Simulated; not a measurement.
The calculation's input:

```
crystal:
  lattice:
    - [4.1252147991, 0.0, 0.0]
    - [-2.0626073996, 3.5725408121, 0.0]
    - [0.0, 0.0, 6.9562924231]
  atoms:
    - { symbol: Cd, position: [0.0, 0.0, 0.4866761119] }
    - { symbol: Cd, position: [0.3333333333, 0.6666666667, 0.0085163966] }
    - { symbol: Se, position: [0.3333333333, 0.6666666667, 0.6290715821] }
    - { symbol: S, position: [0.0, 0.0, 0.1237349095] }
basis:
  ecutwfc: 420
kpoints:
  mp_grid: { grid: [6, 6, 4] }
hamiltonian:
  xc: pbesol
scf:
  occupations: { method: gaussian, width: 0.02 }
output:
  forces: true
  stress: true
  eigenvalues: true
  write_density: true
  write_potential: true
  elf: true
  volumetric_format: npy
relax:
  adjacent_minimum: "off"
  f_tol: 0.008
  max_steps: 40
  cell: { stress_tol: 0.015, fix: [a, b, gamma] }
```

Command:

```sh
dft run input.yaml --threads 1 --pin off --max-ram 2560MiB --backend cpu --events-out ev --progress --plain --runs-dir out
```

Below, planes, directions and counts refer to the conventional cell (a = 4.13 Å, b = 4.13 Å, c = 7.00 Å, α = 90.00°, β = 90.00°, γ = 120.00°).

The fields are those of the relaxed geometry.

Space group P3m1; a structure from a database of computed crystals, not necessarily the ambient phase; changed on purpose from its base cell (biaxial strain in the a-b plane, c and atoms relaxed: -2.0 %).

All numbers below come from DFT PBEsol, scalar-relativistic, plane waves, PAW.

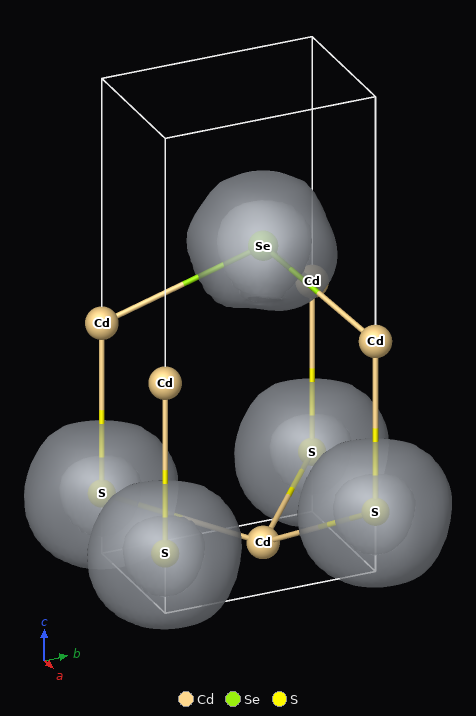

Cd₂SeS. Isosurface of the ELF at 0.75 (grey), seen slightly off an axis. Only the valence region is drawn (cores and ρ < 0.01 e/Å³ removed). Sticks mark near contacts.

### Identify the bonds, lone pairs and shells in this picture.

The surface consists of one region wrapped around S (its valence shell) and one region wrapped around Se (its valence shell), counted in one cell of 4 atoms. Regions shared between cells count once. Along the contacts the grid gives the following. Cd–S (2.51 Å): the ELF peaks at about 0.90 in the valence shell of S, 0.8 Å from its nucleus, and is about 0.35 at the midpoint. Cd–Se (2.59 Å): the ELF is about 0.40 at the midpoint.

Cost: the PBEsol cell relaxation behind this (4 atoms in its input) took 46 s of wall time on one thread of Arm Neoverse V2, with a peak memory of 0.39 GiB. The host was shared, and the program was a development build.
